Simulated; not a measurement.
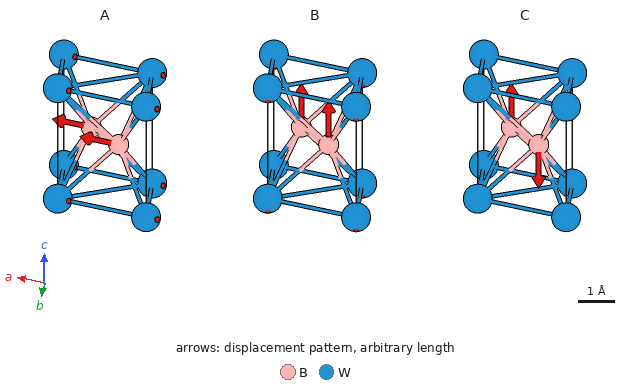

Three optical modes of a crystal of B2W relaxed at 10 GPa at the zone centre, in no order (one member of each degenerate set). The red arrows are the displacements of the atoms (eigenvector over the root of the mass), of arbitrary overall length and sign. Style: ball-and-stick. Shown: the cell of the calculation, from a free direction.

These are results of an electronic-structure code, DFT LDA, scalar-relativistic, plane waves, PAW, not measurements. Settings: plane-wave cutoff 420 eV; k-point mesh 18 × 18 × 12; occupations fermi dirac; smearing width 0.15 eV; target pressure 10 GPa; no spin polarisation.

The frequencies depend somewhat on the k-mesh and the smearing.

Question: Rank the modes by frequency, softest first.

Answer: A (260 cm⁻¹), B (473 cm⁻¹), C (544 cm⁻¹). A, E₁u: The B sublattice moves against the W sublattice, along a; the kinetic energy is shared as B 89 %, W 11 %. B, A₂u: The B sublattice moves against the W sublattice, along c; the kinetic energy is shared as B 89 %, W 11 %. C, B₁g: The W atoms stay at rest; all motion is along c; atoms of one kind move against one another, with no net shift of their sublattice. The crystal is metallic in this run.

The LDA phonon run behind this took 43 s of wall time on one thread of Intel Xeon 6975P-C (Granite Rapids), with a peak memory of 1 GiB. The command was `dft run input.yaml --threads 1 --pin off --max-ram 3072MiB --backend cpu --events-out ev --progress --plain --runs-dir out`. The host was shared with other jobs. The program was a development build.
